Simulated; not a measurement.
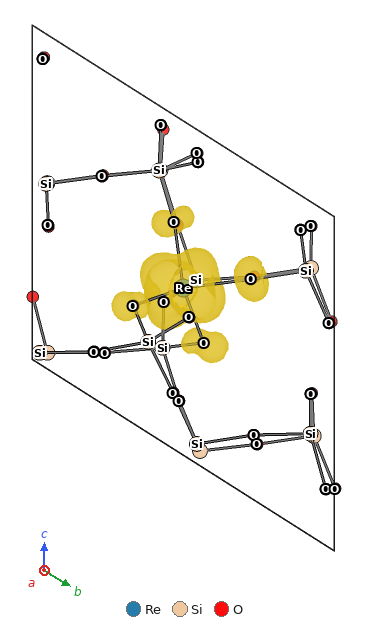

Re on a silicon site in SiO2 (48-site supercell, relaxed). Density of the Kohn–Sham states between −0.71 and −0.36 eV from the Fermi level (set midway between the highest filled and lowest empty level), scaled to one electron: yellow surface at 0.03 1/Å³, in the supercell (defect at the centre) seen along the a axis.

Host space group I-42d; k mesh 2×2×2, Gaussian smearing of 0.05 eV; spin-polarised. The whole host distorts in the relaxation (its database cell isn't a minimum at this level), so more than the defect changes. The Re atom has relaxed 0.4 Å away from where it was put; distances are from its end position. Periodic copies of the defect are only 9.5 Å apart, so its states may overlap. The defect started at one place with small seeded moments; other sites and spin states weren't tried.

Level of theory: DFT PBE, scalar-relativistic, plane waves, PAW.

Core electrons are frozen (PAW), so the fields are smoothed inside the atomic spheres.

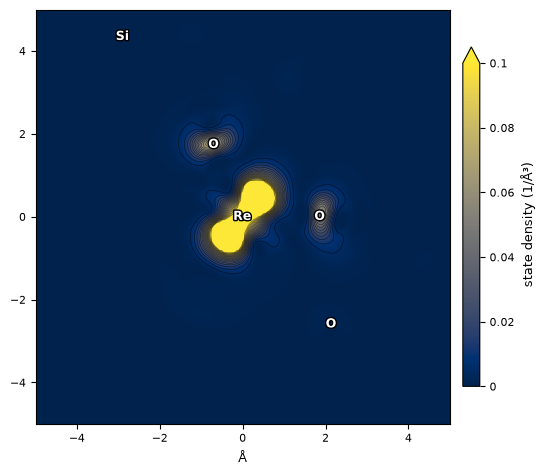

Second picture: a map on a plane through the defect site (centre) and two of its neighbours; periodic copies of the defect may show near the edges.

### Is this a localised defect state, and where does it sit?

The summed density of these states is localised: over 95 % of it stands above the even share that like atoms far from the site hold, and about 95 % lies on the five atoms within 2.0 Å of the site, out of 48. The largest shares are on the Re atom at the site (55 %) and four O atoms 1.9 Å from the site (35 % together).
Shares are sums over atomic cells sized by the Bader volumes.
Projected on a minimal set of atomic orbitals, a measure other than the cells, its character is Re 5d (70 %) and O 2p (25 %).
The window holds 3 spin-orbitals, filled.
The perfect supercell's gap on this k mesh is 6.0 eV (semilocal functionals narrow gaps, and a coarse mesh can miss the band edges).

Timing: 4 timed runs behind this (inputs of 48 atoms) took 9.6 s to 14 min of wall time each, on 4 threads of Arm Neoverse V1. Launch command: `dft run input.yaml --threads 4 --pin off --max-ram 10240MiB --backend cpu --events-out ev --progress --plain --runs-dir out`. The machines were shared, so the times are rough. The program was a development build.
